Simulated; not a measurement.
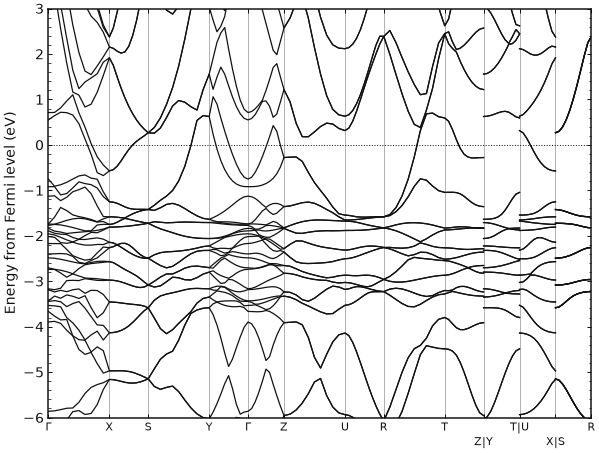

Band structure. Energies are counted from the Fermi level.

### Which of these calculations gave it?
A. hcp Pd, space group P6_3/mmc, 2 atoms in the cell (a = 2.784 Å, c = 4.629 Å (hexagonal axes)); PBEsol
B. NiAs-type TiTe, space group P6_3/mmc, 4 atoms in the cell (a = 3.842 Å, c = 6.403 Å (hexagonal axes)); PBEsol
C. NiGe, space group Pnma, 8 atoms in the cell (a = 5.38 Å, b = 3.43 Å, c = 5.81 Å, α = 90.00°, β = 90.00°, γ = 90.00°); LDA
D. rocksalt BaO, space group Fm-3m (No. 225), 2 atoms in the primitive cell, relaxed with r2SCAN (cubic a = 5.544 Å); PBE

C. A metal: 4 bands cross the Fermi level along this path. Bands cross the Fermi level on Γ–X, X–S, S–Y, Y–Γ, Γ–Z, R–T, T–Z and U–X, and not on Z–U, U–R, Y–T and S–R. At R the nearest levels lie 1.58 eV below and 2.39 eV above the Fermi level. A primitive orthorhombic lattice: the path Γ–X–S–Y–Γ–Z–U–R–T–Z|Y–T|U–X|S–R runs through the special points of its Brillouin zone.

LDA, built-in PAW, collinear spin, ferromagnetic start that ends with little or no moment, no spin-orbit coupling, 5×8×5 k mesh, 420 eV cutoff, Fermi-Dirac smearing of 0.05 eV.

The PAW data sets were made with another functional. The cell is at −8 GPa in this functional. Bands are joined in order of energy, so crossings between the computed points show as kinks or gaps. In reduced coordinates of the cell that was run, X is (0, −0.5, 0), S is (−0.5, −0.5, 0), Y is (−0.5, 0, 0), Z is (0, 0, −0.5), U is (0, −0.5, −0.5), R is (−0.5, −0.5, −0.5) and T is (−0.5, 0, −0.5).

Wall times: PBE band structure (2 atoms), 1.1 s on 2 threads; PBEsol band structure (2 runs, 2 to 4 atoms), 18 to 33 s each on 1 to 2 threads; LDA band structure (8 atoms), 67 s on 4 threads. They ran on various Arm Neoverse and Intel Xeon processors. Launch command of the longest: `dft run input.yaml --threads 4 --pin off --max-ram 11264MiB --backend cpu --events-out ev --progress --plain --runs-dir out`. Each time covers all that its run computed. The hosts were shared, and the program was a development build.
